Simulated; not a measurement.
Geometry relaxation of BN (part 1 of 2)

BN (4 atoms in the cell), computed with DFT PBE+D3(BJ), scalar-relativistic, plane waves, PAW, no spin polarisation.

The structure derives from an entry of the Crystallography Open Database.

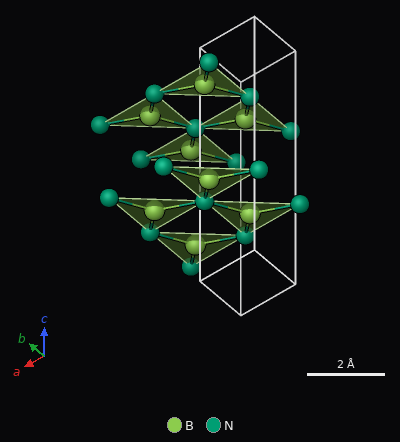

The starting structure (polyhedral view of the cell of the calculation, repeated 2 × 2 × 1, seen at an oblique angle; polyhedra are completed across the faces of the cell).

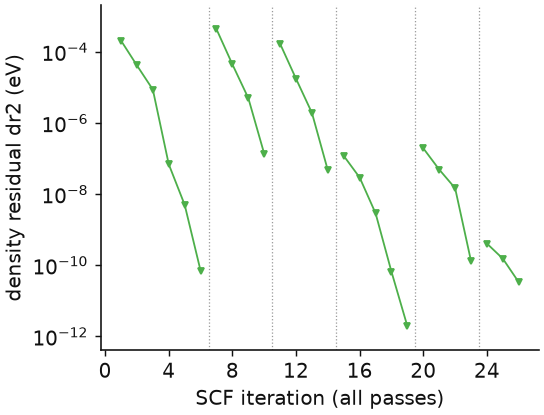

Convergence of the self-consistent field: density residual dr2 against the SCF iteration. The dotted lines part the SCF passes of the relaxation: geometry steps, rejected trials and re-solves on a re-selected basis. The 6 passes take 3 to 6 iterations each, 26 in all.

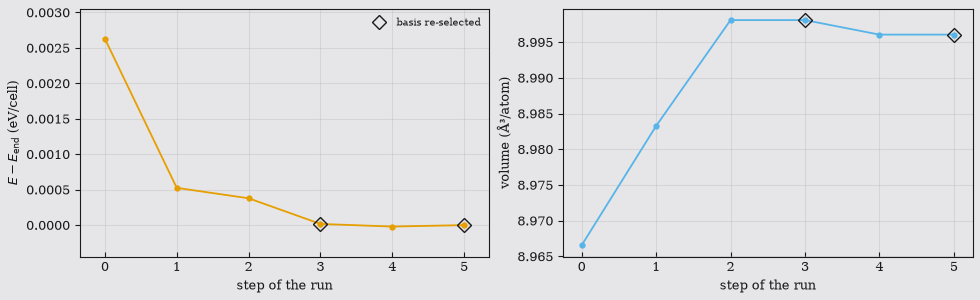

Progress of the relaxation, step by step (the first geometry is step 0 here and step 1 in the log). The energy falls by 2.6 meV per cell of the calculation in 3 geometry steps. All forces vanish by symmetry, so only the cell relaxes. The pressure goes from 2.35 to 0.00 GPa. 1 further SCF at an unchanged geometry re-selected the plane-wave basis for the new cell. No atom moves by more than 0.005 Å relative to the cell. Cell: a = b 2.498 → 2.506 Å (+0.3 %), c 6.636 → 6.614 Å (−0.3 %). Volume +0.3 %. Distances before and after: B1–N4 1.442 → 1.447 Å. The space group stays P6_3/mmc (No. 194). The energy change given includes the shifts at the re-selections in mid-walk, which come without any move. A last SCF at the same geometry on a re-selected plane-wave basis shifts the energy by +0.0 meV per cell of the calculation. (Atoms are counted from 1 in the order of the input.)

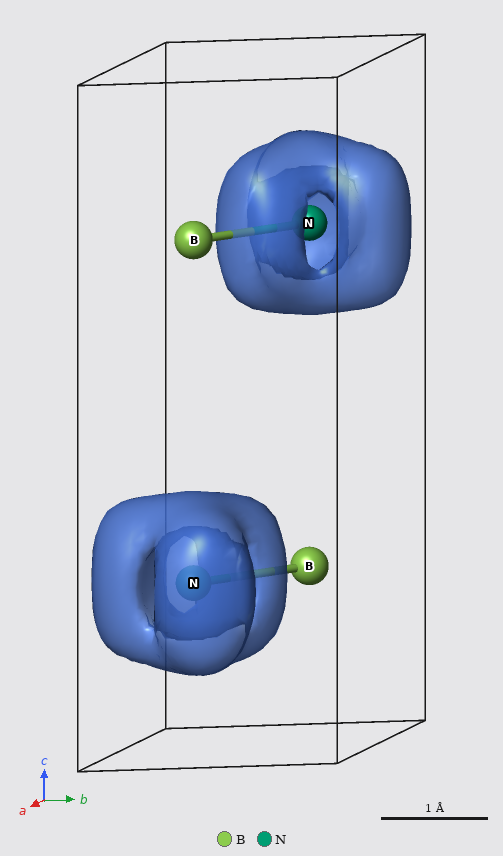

Isosurface of the ELF at 0.75 (blue), seen slightly off an axis. Core shells and regions of very low density are left out. Sticks mark near contacts. The outline is the cell set on symmetry axes. The plotted fields are those of the smooth pseudo-waves, so they aren't physical inside the PAW spheres.

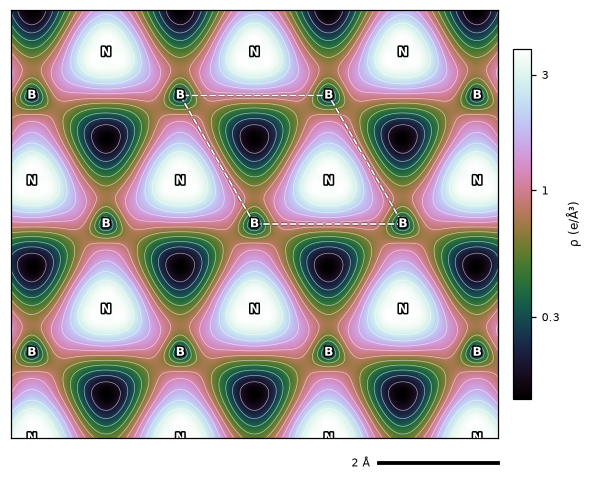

Valence electron density on the (001) plane of the conventional cell. Atoms in the plane: B and N. B–N (1.45 Å): ρ at the midpoint is about 1.8 e/Å³. Away from the nuclei the density in this plane falls to 0.14 e/Å³ at its lowest.

The input and output of the run follow.

## The input
```yaml
crystal:
  lattice:
    - [2.49824, 0.0, 0.0]
    - [-1.24912, 2.1635393048, 0.0]
    - [0.0, 0.0, 6.6357]
  atoms:
    - { symbol: B, position: [0.3333333333, 0.6666666667, 0.25] }
    - { symbol: B, position: [0.6666666667, 0.3333333333, 0.75] }
    - { symbol: "N", position: [0.3333333333, 0.6666666667, 0.75] }
    - { symbol: "N", position: [0.6666666667, 0.3333333333, 0.25] }
basis:
  ecutwfc: 420
kpoints:
  mp_grid: { grid: [12, 12, 4] }
hamiltonian:
  xc: pbe
  dispersion: d3bj
scf:
  occupations: { method: gaussian, width: 0.02 }
output:
  forces: true
  stress: true
  eigenvalues: true
  write_density: true
  write_potential: true
  elf: true
  volumetric_format: npy
relax:
  adjacent_minimum: "off"
  f_tol: 0.005
  max_steps: 80
  cell: { stress_tol: 0.05 }
```

Launched with:
```bash
dft run input.yaml --threads 2 --pin off --max-ram 5120MiB --backend cpu --events-out ev --progress --plain --runs-dir out
```

## Log
```
Engine: dft, x86_64-unknown-linux-gnu
Pseudopotentials: kind: paw
Pseudopotential: B, paw, valence charge 3, recommended cutoff 420 eV (normal), B.paw
Pseudopotential: N, paw, valence charge 5, recommended cutoff 420 eV (normal), N.paw
Functional definition: PBE
  parameter kappa = 0.804
  parameter beta = 0.06672455060314922
  exchange = pbe_x(kappa = kappa, mu = beta*pi^2/3)
  correlation = pbe_c(beta = beta)
Crystal: 4 atoms, lattice volume = 35.866 Å³
Basis set: ecut = 420 eV, 689 PW (Γ), exchange–correlation on 36×36×90 points (8 copies of the dense FFT grid, shifted against one another)
Bands: 12, of which v1, the nominal top of the filled ones, is band 8 counted from 1 (7 counted from 0)
Symmetry: 24 space group operations
Space group: P63/mmc (ITA 194), of the structure as read, at distance tolerance 3.3e-5 Å
k-points: 57 of 576
Non-local potential: B, projectors of the file, l = 0: 2, l = 1: 2, l = 2: 1
Non-local potential: N, projectors of the file, l = 0: 2, l = 1: 2, l = 2: 1
PAW form: soft (Blöchl's): semilocal exchange-correlation on the pseudo side does not see the compensation charge
PAW one-centre angular grid: B, 110 points (default); XC on 64 Gauss nodes
PAW one-centre angular grid: N, 110 points (default); XC on 64 Gauss nodes
Initial density: superposition of atomic densities (neutral atoms: chi_scale 0, normalization atom), corrected by the library's trained network
Initial wavefunctions: pseudopotential atomic-orbital guess
Functional: x = pbe(κ = 0.804, μ = 0.2195149727645171), c = pbe(β = 0.06672455060314922)
SCF iter   1: F=—  HF=-1085.368210 eV  |F-HF|=—  |Δ(HF+E_count)|=         —  Δρ=1.47e-3  dr2=2.09e-4  ethr=1.77e-3  ⟨swp⟩=6.3  Hψ=4293  notcnv=0
preconditioner: auto → none  [insulator: Δε(μ)=4.289 eV  Ē_g=15.893 eV  σ=0.020 eV  W_gap=1.00  n_scr=4 (ndim 8)  ℏωp=24.8 eV  f_vac=0.022  D(μ)=0.00/eV (n_scr^D=0)  ε∞_Penn≈3.4]
SCF iter   2: F=—  HF=-1085.369252 eV  |F-HF|=—  |Δ(HF+E_count)|=   1.04e-3  Δρ=7.41e-4  dr2=4.20e-5  ethr=1.31e-6  ⟨swp⟩=2.2  Hψ=1755  notcnv=0
SCF iter   3: F=—  HF=-1085.369556 eV  |F-HF|=—  |Δ(HF+E_count)|=   3.04e-4  Δρ=3.30e-4  dr2=8.79e-6  ethr=2.62e-7  ⟨swp⟩=2.0  Hψ=1122  notcnv=0
iter 4 did not close the SCF: its close was put off for the readings that it lacked (scf_convergence_deferred on its scf_iter line)
SCF iter   4: F=-1085.369627 eV  HF=-1085.369627 eV  |F-HF|=3.41e-7  |Δ(HF+E_count)|=   7.07e-5  Δρ=2.37e-5  dr2=6.97e-8  ethr=5.49e-8  ⟨swp⟩=2.1  Hψ=1140  notcnv=0
iter 5 did not close the SCF: its close was put off for the readings that it lacked (scf_convergence_deferred on its scf_iter line)
SCF iter   5: F=-1085.369627 eV  HF=-1085.369627 eV  |F-HF|=5.64e-9  |Δ(HF+E_count)|=   3.74e-7  Δρ=4.65e-6  dr2=5.05e-9  ethr=4.36e-10  ⟨swp⟩=2.0  Hψ=1136  notcnv=0
SCF iter   6: F=-1085.369627 eV  HF=-1085.369627 eV  |F-HF|=2.25e-10  |Δ(HF+E_count)|=   8.03e-9  Δρ=6.03e-7  dr2=7.09e-11  ethr=3.16e-11  ⟨swp⟩=5.1  Hψ=3703  notcnv=0
SCF 1 converged in 6 iterations: F = -1085.369627 eV  dr2 = 7.09e-11
  greatest PAW one-centre occupation: 0.798 electrons in one spin orbital (limit 2), on the N atom at site 3 (counted from 0), in its partial waves of l = 0
relax step   1: F+E_penalty+E_count = -1085.36962716 eV  Δ(F+E_penalty+E_count) = +0.000e0 eV  max|allowed force component| = 1.037e-15 eV/Å  Δτ_max = 0.0000 Å  P = +2.349 GPa  Ω = 35.866 Å³  (6 SCF iters, dr2 threshold 1.00e-7 eV, accepted)
Crystal: 4 atoms, lattice volume = 35.933 Å³
Basis set: ecut = 420 eV, 713 PW (Γ), exchange–correlation on 36×36×90 points (8 copies of the dense FFT grid, shifted against one another)
Initial density: handed on by an earlier stage of this run
Initial wavefunctions: those handed on with the density
iter 1 solved again at ethr=2.24e-6 eV; its pass at ethr=3.10e-3 eV (dr2=3.59e-4 eV) is discarded
SCF iter   1: F=—  HF=-1085.371897 eV  |F-HF|=—  |Δ(HF+E_count)|=         —  Δρ=1.20e-3  dr2=4.39e-4  ethr=2.24e-6  ⟨swp⟩=2.0  Hψ=5240  notcnv=0
preconditioner: auto → none  [insulator: Δε(μ)=4.272 eV  Ē_g=15.841 eV  σ=0.020 eV  W_gap=1.00  n_scr=4 (ndim 8)  ℏωp=24.8 eV  f_vac=0.019  D(μ)=0.00/eV (n_scr^D=0)  ε∞_Penn≈3.4]
SCF iter   2: F=—  HF=-1085.371747 eV  |F-HF|=—  |Δ(HF+E_count)|=   1.49e-4  Δρ=4.64e-4  dr2=4.50e-5  ethr=2.24e-6  ⟨swp⟩=2.0  Hψ=1117  notcnv=0
SCF iter   3: F=—  HF=-1085.371729 eV  |F-HF|=—  |Δ(HF+E_count)|=   1.84e-5  Δρ=1.62e-4  dr2=5.07e-6  ethr=2.81e-7  ⟨swp⟩=2.1  Hψ=1107  notcnv=0
SCF iter   4: F=-1085.371729 eV  HF=-1085.371729 eV  |F-HF|=9.96e-8  |Δ(HF+E_count)|=   4.17e-7  Δρ=3.11e-5  dr2=1.38e-7  ethr=2.50e-9  ⟨swp⟩=7.6  Hψ=5160  notcnv=0
SCF 2 converged in 4 iterations: F = -1085.371729 eV  dr2 = 1.38e-7
  greatest PAW one-centre occupation: 0.797 electrons in one spin orbital (limit 2), on the N atom at site 3 (counted from 0), in its partial waves of l = 0
relax step   2: F+E_penalty+E_count = -1085.37172875 eV  Δ(F+E_penalty+E_count) = -2.102e-3 eV  max|allowed force component| = 1.310e-15 eV/Å  Δτ_max = 0.0000 Å  P = +0.848 GPa  Ω = 35.933 Å³  energy of the carried Pulay correction = -1.820e-4 eV  (4 SCF iters, dr2 threshold 4.00e-7 eV, accepted)
Crystal: 4 atoms, lattice volume = 35.992 Å³
iter 1 solved again at ethr=9.26e-7 eV; its pass at ethr=3.10e-3 eV (dr2=1.48e-4 eV) is discarded
SCF iter   1: F=—  HF=-1085.371945 eV  |F-HF|=—  |Δ(HF+E_count)|=         —  Δρ=7.18e-4  dr2=1.70e-4  ethr=9.26e-7  ⟨swp⟩=2.5  Hψ=5119  notcnv=0
preconditioner: auto → none  [insulator: Δε(μ)=4.269 eV  Ē_g=15.818 eV  σ=0.020 eV  W_gap=1.00  n_scr=4 (ndim 8)  ℏωp=24.8 eV  f_vac=0.019  D(μ)=0.00/eV (n_scr^D=0)  ε∞_Penn≈3.4]
SCF iter   2: F=—  HF=-1085.371881 eV  |F-HF|=—  |Δ(HF+E_count)|=   6.40e-5  Δρ=2.88e-4  dr2=1.77e-5  ethr=9.26e-7  ⟨swp⟩=2.0  Hψ=1076  notcnv=0
SCF iter   3: F=—  HF=-1085.371876 eV  |F-HF|=—  |Δ(HF+E_count)|=   4.86e-6  Δρ=9.53e-5  dr2=1.94e-6  ethr=1.11e-7  ⟨swp⟩=2.1  Hψ=1104  notcnv=0
SCF iter   4: F=-1085.371876 eV  HF=-1085.371876 eV  |F-HF|=3.12e-8  |Δ(HF+E_count)|=   2.38e-7  Δρ=1.87e-5  dr2=4.71e-8  ethr=2.50e-9  ⟨swp⟩=10.2  Hψ=5371  notcnv=0
SCF 3 converged in 4 iterations: F = -1085.371876 eV  dr2 = 4.71e-8
relax step   3: F+E_penalty+E_count = -1085.37187590 eV  Δ(F+E_penalty+E_count) = -1.471e-4 eV  max|allowed force component| = 8.327e-17 eV/Å  Δτ_max = 0.0000 Å  P = +0.014 GPa  Ω = 35.992 Å³  energy of the carried Pulay correction = -3.740e-4 eV  (4 SCF iters, dr2 threshold 4.00e-7 eV, accepted)
Initial wavefunctions: pseudopotential atomic-orbital guess (no wavefunctions were taken with the density)
iter 1 solved again at ethr=1.27e-7 eV; its pass at ethr=3.10e-3 eV (dr2=2.02e-5 eV) is discarded
```
